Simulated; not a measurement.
A series of calculations on BiTe

### Relaxation

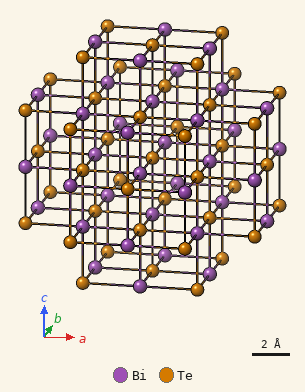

Starting structure of a crystal of BiTe (set up in Fm-3m). The picture is a ball-and-stick view of the conventional cell (4 times the calculation's cell), seen slightly off an axis. Lengths and directions refer to the drawn axes.

Method: DFT PBEsol, scalar-relativistic, plane waves, PAW.

Input
```yaml
crystal:
  lattice:
    - [0.0, 3.235, 3.235]
    - [3.235, 0.0, 3.235]
    - [3.235, 3.235, 0.0]
  atoms:
    - { symbol: Bi, position: [0.0, 0.0, 0.0] }
    - { symbol: Te, position: [0.5, 0.5, 0.5] }
basis:
  ecutwfc: 420
kpoints:
  mp_grid: { grid: [12, 12, 12] }
hamiltonian:
  xc: pbesol
scf:
  occupations: { method: gaussian, width: 0.1 }
output:
  forces: true
  stress: true
  eigenvalues: true
  write_density: true
  write_potential: true
  elf: true
  volumetric_format: npy
relax:
  adjacent_minimum: "off"
  f_tol: 0.005
  max_steps: 80
  cell: { stress_tol: 0.05 }
```

Launched with:
```bash
dft run input.yaml --threads 1 --pin off --max-ram 2560MiB --backend cpu --events-out ev --progress --plain --runs-dir out
```

Q: Predict the outcome.

A: After 3 accepted moves (4 points after the start) the energy has fallen by 6.7 meV per atom. All forces vanish by symmetry, so only the cell relaxes. The pressure goes from −1.76 to 0.00 GPa. At 1 point the geometry stayed and the basis and grid were re-selected for the new cell (energy shift of 0.2 meV per atom at most each time). No atom moves by more than 0.005 Å relative to the cell. Cell: a = b = c 6.470 → 6.394 Å (−1.2 %). Volume −3.5 %. Near-neighbour distances that change, for instance: Bi1–Te2 3.235 → 3.197 Å. The space group stays Fm-3m (No. 225). The run took 20 s on 1 thread of Intel(R) Xeon(R) Platinum 8375C CPU @ 2.90GHz (Ice Lake), on a shared host, peak memory 0.49 GiB.

Step by step:

```
step  E − E(0), meV/atom  pressure, GPa  volume, Å³/atom                      note
   0                0.00          -1.76           33.855                          
   1               -5.21           1.00           32.106                          
   2               -6.85          -0.06           32.718                          
   3               -6.87           0.00           32.681                          
   4               -6.66           0.00           32.681  same geometry, new basis
```

The end point in the same view:

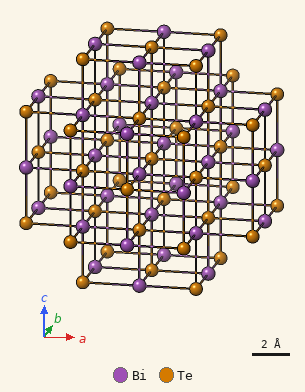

### A change

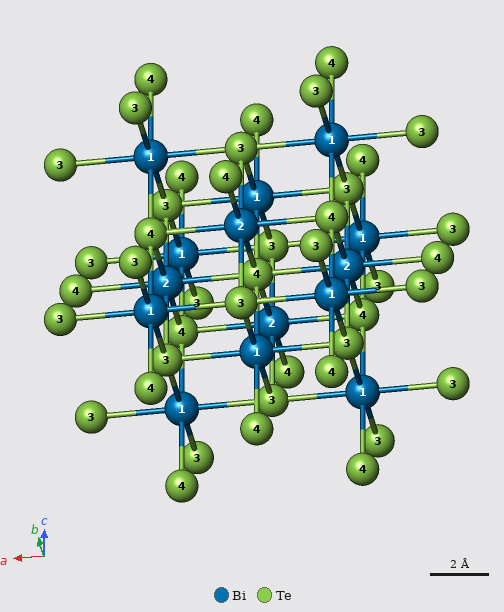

The starting point is crystalline BiTe (set up in Fm-3m). Style: ball-and-stick. Shown: the conventional cell (2 times the calculation's cell), from a free direction. Lengths and directions refer to the drawn axes.

Theory: DFT PBEsol, scalar-relativistic, plane waves, PAW. Set-up: plane-wave cutoff 420 eV; k-point mesh 12 × 12 × 8; occupations gaussian; smearing width 0.1 eV; no spin polarisation.

The variant: Equal strain along all axes, +4.5 %, is applied. Symmetry leaves the atoms no freedom, so this is a single point.

### Predict the response.

Some distances before and after: Bi–Te 3.197 → 3.341 Å. The space group stays Fm-3m (No. 225). Energy change: +86.3 meV per atom. Pressure: 0.0 GPa before, −5.3 GPa after. All forces vanish by symmetry.

Drawn alike, the variant:

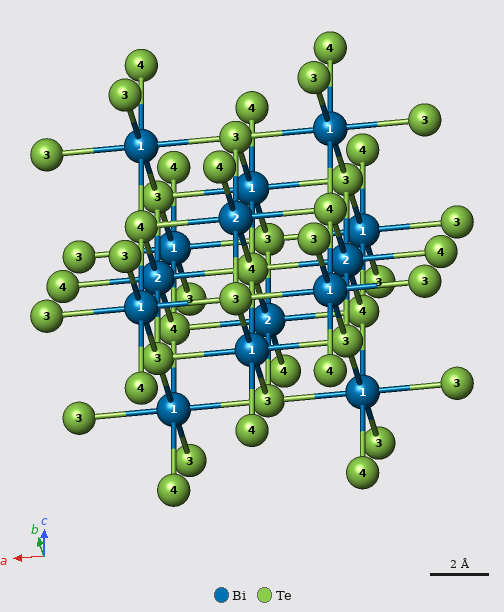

### Series

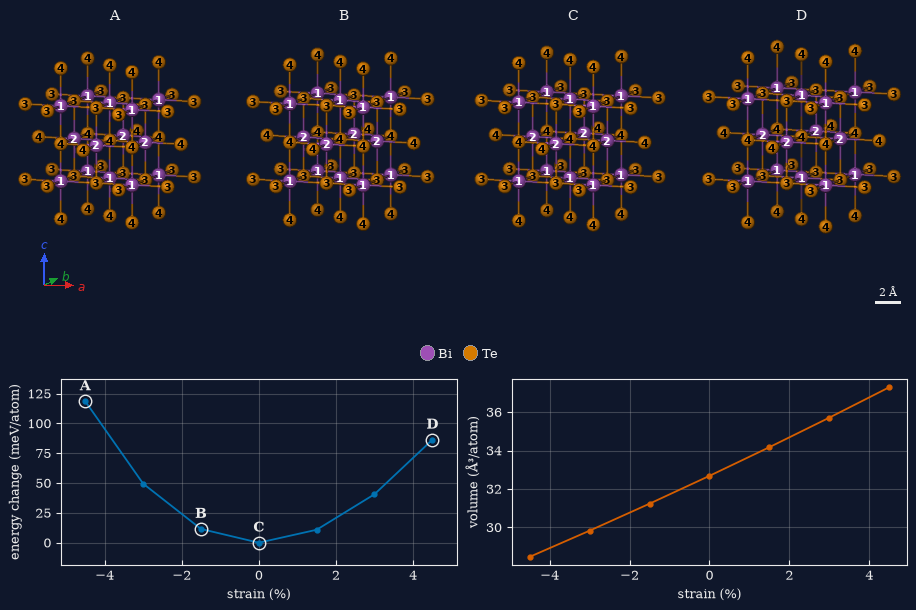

Members of a series of calculations on crystalline BiTe (set up in Fm-3m), marked on the first curve. Style: ball-and-stick. Shown: the conventional cell (2 times the calculation's cell), slightly off an axis. Lengths and directions refer to the drawn axes.

These are results of DFT PBEsol, scalar-relativistic, plane waves, PAW, not measurements. Set-up: plane-wave cutoff 420 eV; k-point mesh 12 × 12 × 8; occupations gaussian; smearing width 0.1 eV; no spin polarisation.

**Which kind of strain is it, and how does the structure respond?**

Equal strain along all axes, cell held, atoms relaxed. A (strain −4.5 %): energy change 118 meV/atom, volume 28.46 Å³ per atom. B (strain −1.5 %): energy change 11.5 meV/atom, volume 31.23 Å³ per atom. C (strain 0.0 %): energy change 0.0 meV/atom, volume 32.68 Å³ per atom. D (strain 4.5 %): energy change 86.3 meV/atom, volume 37.29 Å³ per atom. The rest compares A with D. The drawn cell changes as follows: a = b = c 6.107 → 6.682 Å (+9.4 %); the volume changes by +31.0 %. Near-neighbour distances before and after: Bi–Te 3.053 → 3.341 Å.
